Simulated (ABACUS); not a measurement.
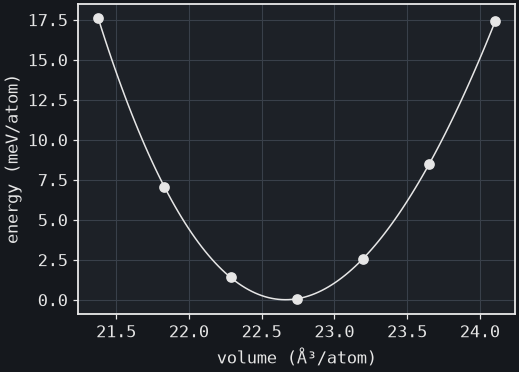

The picture above shows the energy against volume.

How it was computed, with ABACUS 3.10.1: DFT in plane waves or numerical atomic orbitals with pseudopotentials, no spin polarisation; energies at scaled volumes of the given cell, shape and fractions fixed, counted from the fit's minimum, third-order Birch-Murnaghan fit. Level: PBEsol.

For which of these solids was it computed?
A. GaAs, P6_3mc (No. 186)
B. YN, F-43m (No. 216)
C. GaP, F-43m (No. 216)

Answer. A, GaAs: energy from 0.05 meV/atom to 17.59 meV/atom, V0 22.66 Å³/atom, B0 68.7 GPa. The others give: YN, energy from 1.47 meV/atom to 54.63 meV/atom, V0 17.93 Å³/atom, B0 119 GPa; GaP, energy from 0.18 meV/atom to 20.77 meV/atom, V0 20.12 Å³/atom, B0 84.7 GPa.

For GaAs, limits of the calculation: the atomic fractions, and in a volume scan the shape, are frozen while scaling, which makes layered, chain and framework solids too stiff.

Cost: 21 timed runs behind this (PBEsol equation of state; inputs of 2 to 4 atoms) took 3.4 s to 6.1 min of wall time each (median 4.8 s), on 4 MPI ranks of various Intel Xeon processors. Launch command: `OMP_NUM_THREADS=1 mpirun -np 4 abacus > log`. The hosts were shared with other jobs.
